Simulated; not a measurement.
# Calculations on AlN and related structures

Part 1: Relaxation

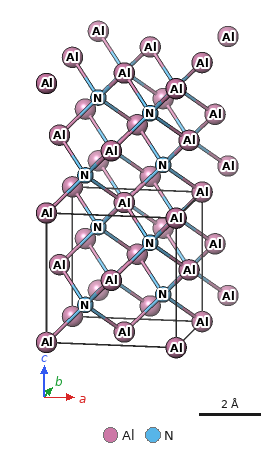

A crystal of AlN (set up in F-43m), before the relaxation. Style: ball-and-stick. Shown: the conventional cell (4 times the calculation's cell), repeated 1 × 2 × 2 with one cell outlined, slightly off an axis. Lengths and directions refer to the drawn axes.

The calculation used an electronic-structure code, DFT PBE, scalar-relativistic, plane waves, PAW.

Input file:
```yaml
crystal:
  lattice:
    - [0.0, 2.1839935596, 2.1839935596]
    - [2.1839935596, 0.0, 2.1839935596]
    - [2.1839935596, 2.1839935596, 0.0]
  atoms:
    - { symbol: Al, position: [0.0, 0.0, 0.0] }
    - { symbol: "N", position: [0.75, 0.75, 0.75] }
basis:
  ecutwfc: 420
kpoints:
  mp_grid: { grid: [10, 10, 10] }
hamiltonian:
  xc: pbe
scf:
  occupations: { method: gaussian, width: 0.02 }
output:
  forces: true
  stress: true
  eigenvalues: true
relax:
  adjacent_minimum: "off"
  f_tol: 0.005
  max_steps: 80
  cell: { stress_tol: 0.05 }
```

Launched with:
```bash
dft run input.yaml --threads 4 --pin off --max-ram 10240MiB --backend cpu --events-out ev --progress --plain --runs-dir out
```

**Predict the outcome.**

No atom moves by more than 0.005 Å relative to the cell. The volume changes by +2.4 %, with a = b = c 4.368 → 4.403 Å (+0.8 %). Near-neighbour distances that change, for instance: Al1–N2 1.891 → 1.907 Å. The space group stays F-43m (No. 216). The energy falls by 7.6 meV per cell of the calculation in 4 accepted moves (6 points after the start). All forces vanish by symmetry, so only the cell relaxes. The pressure goes from 4.86 to 0.00 GPa. At 2 points the geometry stayed and the basis and grid were re-selected for the new cell (energy shift of 1.8 meV per cell of the calculation at most each time).

Part 2: Relaxation

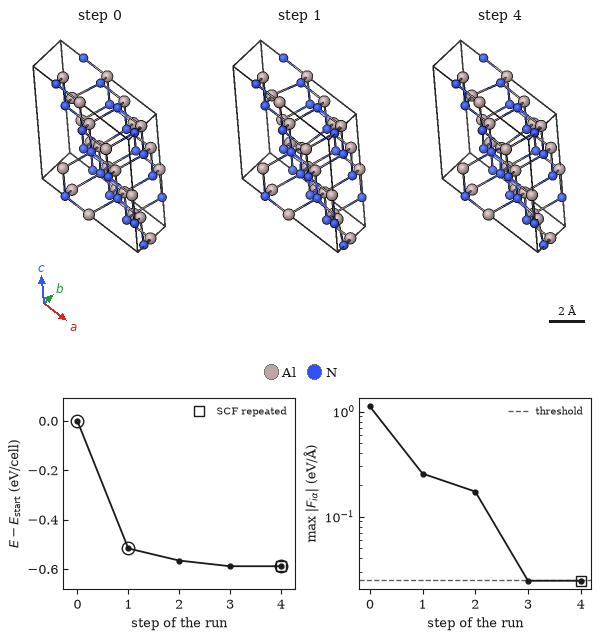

Frames of a relaxation of a defect cell of composition Al16N15 (cell charge +2) (coarse preliminary run), marked on the history of the run. The picture is a ball-and-stick view of the cell of the calculation (origin shifted), seen slightly off an axis.

Case: N vacancy (site c), charge +2, atoms relaxed at the host's cell.

These are results of DFT PBE, scalar-relativistic, plane waves, PAW, not measurements.

The input:
```yaml
crystal:
  lattice:
    - [-4.4031742015, -4.4031742015, 4.4031742015]
    - [4.4031742015, -4.4031742015, -4.4031742015]
    - [4.4031742015, 4.4031742015, 4.4031742015]
  atoms:
    - { symbol: Al, position: [0.25, 0.0097970166, 0.75], spin: 0.25 }
    - { symbol: Al, position: [0.0018078854, 0.001190752, 0.001190752] }
    - { symbol: Al, position: [0.5097970166, 0.75, 0.75], spin: 0.25 }
    - { symbol: Al, position: [0.25, 0.75, 0.0097970166], spin: 0.25 }
    - { symbol: Al, position: [-0.001190752, 0.75, 0.2506171333] }
    - { symbol: Al, position: [0.7493828667, -0.0018078854, 0.2493828667] }
    - { symbol: Al, position: [0.501190752, 0.001190752, 0.5018078854] }
    - { symbol: Al, position: [-0.001190752, 0.2506171333, 0.75] }
    - { symbol: Al, position: [0.7506171333, 0.498809248, 0.75] }
    - { symbol: Al, position: [0.501190752, 0.5018078854, 0.001190752] }
    - { symbol: Al, position: [0.25, 0.498809248, 0.2506171333] }
    - { symbol: Al, position: [-0.0097970166, 0.4902029834, 0.4902029834], spin: 0.25 }
    - { symbol: Al, position: [0.7506171333, 0.75, 0.498809248] }
    - { symbol: Al, position: [0.7493828667, 0.2493828667, -0.0018078854] }
    - { symbol: Al, position: [0.4981921146, 0.2493828667, 0.2493828667] }
    - { symbol: Al, position: [0.25, 0.2506171333, 0.498809248] }
    - { symbol: "N", position: [5.591e-07, 0.75, -0.0013381869] }
    - { symbol: "N", position: [0.4986618131, 0.5000005591, 0.75] }
    - { symbol: "N", position: [0.25, 0.5000005591, -0.0013381869] }
    - { symbol: "N", position: [0.0013381869, 0.5013381869, 0.251338746] }
    - { symbol: "N", position: [0.75, 0.75, 0.25] }
    - { symbol: "N", position: [0.4986618131, 0.75, 0.5000005591] }
    - { symbol: "N", position: [5.591e-07, -0.0013381869, 0.75] }
    - { symbol: "N", position: [0.75, 0.25, 0.75] }
    - { symbol: "N", position: [0.4999994409, 0.248661254, -5.591e-07] }
    - { symbol: "N", position: [0.25, 0.25, 0.25] }
    - { symbol: "N", position: [0.0013381869, 0.251338746, 0.5013381869] }
    - { symbol: "N", position: [0.751338746, 0.5013381869, 0.5013381869] }
    - { symbol: "N", position: [0.748661254, -5.591e-07, -5.591e-07] }
    - { symbol: "N", position: [0.4999994409, -5.591e-07, 0.248661254] }
    - { symbol: "N", position: [0.25, -0.0013381869, 0.5000005591] }
  host:
    lattice:
      - [0.0, 2.2015871008, 2.2015871008]
      - [2.2015871008, 0.0, 2.2015871008]
      - [2.2015871008, 2.2015871008, 0.0]
    atoms:
      - { symbol: Al, position: [0.0, 0.0, 0.0] }
      - { symbol: "N", position: [0.75, 0.75, 0.75] }
total_charge: 2
basis:
  ecutwfc: 420
  xc_grid: 2
kpoints:
  mp_grid: { grid: [1, 1, 1], shift: [0.0, 0.0, 0.0] }
hamiltonian:
  xc: pbe
scf:
  occupations: { method: gaussian, width: 0.01 }
output:
  forces: true
  stress: false
  eigenvalues: true
  populations: true
  charged_corrections:
    defect_position: [0.25, 0.75, 0.75]
    epsilon: [[8.6591, 0.0, 0.0], [0.0, 8.6591, 0.0], [0.0, 0.0, 8.6591]]
magnetization:
  spin_polarized: true
relax:
  adjacent_minimum: "off"
  f_tol: 0.025
  max_steps: 45
```

Launched with:
```bash
dft run input.yaml --threads 4 --pin off --max-ram 10240MiB --backend cpu --events-out ev --progress --plain --runs-dir out
```

Q: What happens along the run?

A: The largest moves, 0.16 Å, are those of Al1, Al3, Al4 and Al12. Al3 goes along +a. By element the largest moves are Al 0.16 Å, N 0.01 Å. The cell stays as it was. Near-neighbour distances that change, for instance: Al12–N20 1.880 → 1.849 Å, Al10–N21 1.896 → 1.882 Å. Bond angles that change, for instance: Al3–N22–Al13 107.3° → 102.8°, N18–Al3–N22 111.8° → 115.5°. After 3 accepted moves (4 points after the start) the energy has fallen by 0.588 eV per cell of the calculation. The largest force component goes from 1.1 to 0.025 eV/Å. 1 step only repeated the SCF at the same geometry. Energy changes below include the shifts from bases selected anew. From step 0 to 1: Al atoms move most (0.18 Å), energy −0.516 eV per cell of the calculation. From step 1 to 4: Al and N atoms move most (0.02 Å), energy −72.0 meV per cell of the calculation.

```json
{"step": "0", "E − E(0), meV/atom": "0.00", "largest force component, eV/Å": "1.1172", "note": ""}
{"step": "1", "E − E(0), meV/atom": "-16.64", "largest force component, eV/Å": "0.2567", "note": ""}
{"step": "2", "E − E(0), meV/atom": "-18.23", "largest force component, eV/Å": "0.1731", "note": ""}
{"step": "3", "E − E(0), meV/atom": "-18.97", "largest force component, eV/Å": "0.0245", "note": ""}
{"step": "4", "E − E(0), meV/atom": "-18.97", "largest force component, eV/Å": "0.0245", "note": "same geometry, SCF repeated"}
```

Limits of the set-up: the periodic images lie only 7.6 Å apart, so the values are limited by the cell's size; the cell is charged, on a uniform background, and energies carry no finite-size correction.

Part 3: Defect

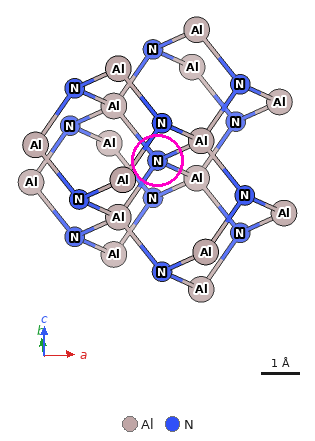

Perfect AlN. A ball-and-stick model of the atoms within 3.8 Å of one point, seen from a free direction.

Level of theory: DFT PBE, scalar-relativistic, plane waves, PAW. Set-up: plane-wave cutoff 420 eV; k-point mesh 1 × 1 × 1; occupations gaussian; smearing width 0.01 eV; collinear spin. The cell is small and the k-mesh coarse, so the numbers are rough. The axes drawn are those of the host's conventional cell.

A nitrogen atom is taken out (a vacancy) at the ringed place, in charge state 0. The supercell has 32 sites, and the atoms are relaxed at the host's cell.

**Predict the relaxed surroundings of the defect.**

Around the empty N site the host had 4 Al at 1.91 Å; after relaxation the nearest atoms are 4 Al at 1.96 Å. Of the host's atoms, an aluminium atom moves furthest from its site, by 0.05 Å. Relaxing the atoms from the host's sites lowers the energy by 0.18 eV. At a tolerance of 0.02 Å the relaxed supercell has space group I-43m.

The relaxed defect, seen from the same direction:

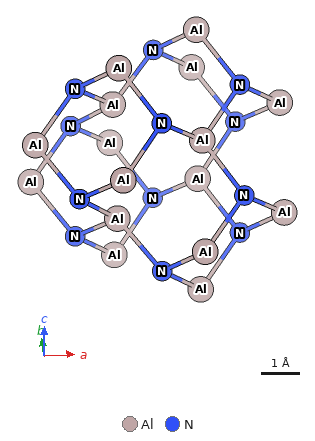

Wall-clock times, where recorded: PBE single point (32 atoms), 0.49 s on 4 threads of Intel Xeon 6975P-C (Granite Rapids); PBE relaxation (2 runs, 31 atoms), 5.8 to 8 s each on 4 threads of Arm Neoverse V2. Each time covers all that its run computed. The machines were shared, and the program was a development build.
